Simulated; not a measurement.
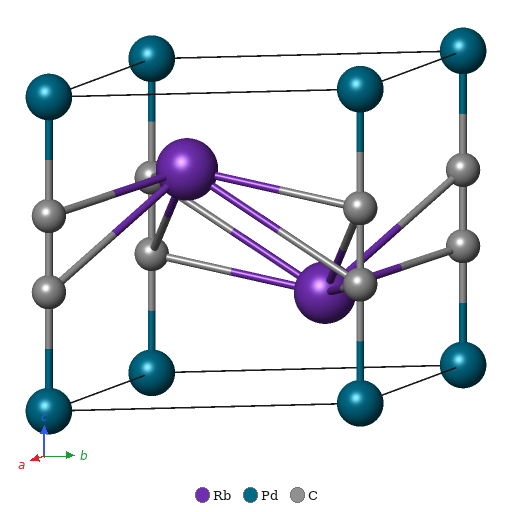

System: Rb₂PdC₂, space group P-3m1 (No. 164). The picture shows the conventional cell.

The given structure:
```yaml
crystal:
  lattice:
    - [5.20497, 0.00000, 0.00000]
    - [-2.60249, 4.50764, 0.00000]
    - [0.00000, 0.00000, 5.19586]
  atoms:
    - { symbol: Rb, position: [0.33333, 0.66667, 0.27932] }
    - { symbol: Rb, position: [0.66667, 0.33333, 0.72068] }
    - { symbol: Pd, position: [0.00000, 0.00000, 0.00000] }
    - { symbol: C, position: [0.00000, 0.00000, 0.37860] }
    - { symbol: C, position: [0.00000, 0.00000, 0.62140] }
```

Calculation: third-order Birch-Murnaghan fit to density functional energies at scaled volumes of the given relaxed cell, shape and atoms relaxed at each volume (as far as symmetry leaves them free); energies count from the fitted minimum; plane waves with PAW datasets, Γ-centred k mesh. Level: LDA, no spin polarisation.

wave cutoff 420 eV; k mesh 6×6×6; occupations Gaussian; smearing width 0.02 eV.

What does the calculation give for the energy above the minimum, pressure and gap on the k mesh against volume? The volume takes the values 21.455, 22.187, 22.918, 23.650, 24.381, 25.113, 25.844, 26.819 Å³/atom.

A third-order Birch–Murnaghan fit gives V0 = 24.39 Å³/atom, B0 = 30.4 GPa and B′ = 4.9. The energy above the minimum is 43.0 meV/atom at volume 21.455 Å³/atom and 19.1 meV/atom at 26.819 Å³/atom; the lowest computed point is at volume 24.381 Å³/atom (0.0 meV/atom), and no other minimum shows. The pressure falls from 5.33 GPa at volume 21.455 Å³/atom to −2.29 GPa at 26.819 Å³/atom, and changes sign near 24.38 Å³/atom. The gap on the k mesh stays open and runs from 1.649 eV at volume 21.455 Å³/atom to 1.410 eV at 26.819 Å³/atom.

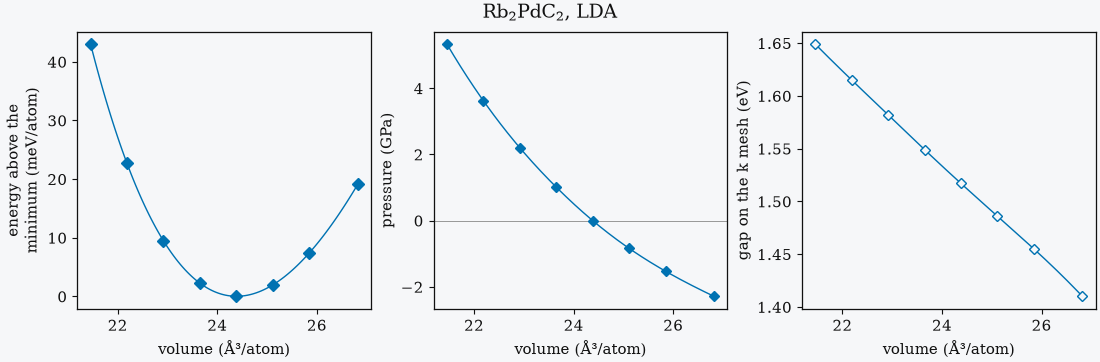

Wall times with 5 atoms in the input, where recorded: LDA fixed-volume relaxation (7 runs), 25 to 31 s each on one thread of Intel Xeon Platinum 8375C (Ice Lake); LDA cell relaxation, 55 s on one thread of Intel Xeon at 2.5 GHz (Skylake/Cascade Lake). Launch command: `dft run input.yaml --threads 1 --pin off --max-ram 2560MiB --backend cpu --events-out ev --progress --plain --runs-dir out`. Each time covers all that its run computed. The hosts were shared with other jobs. The program was a development build.
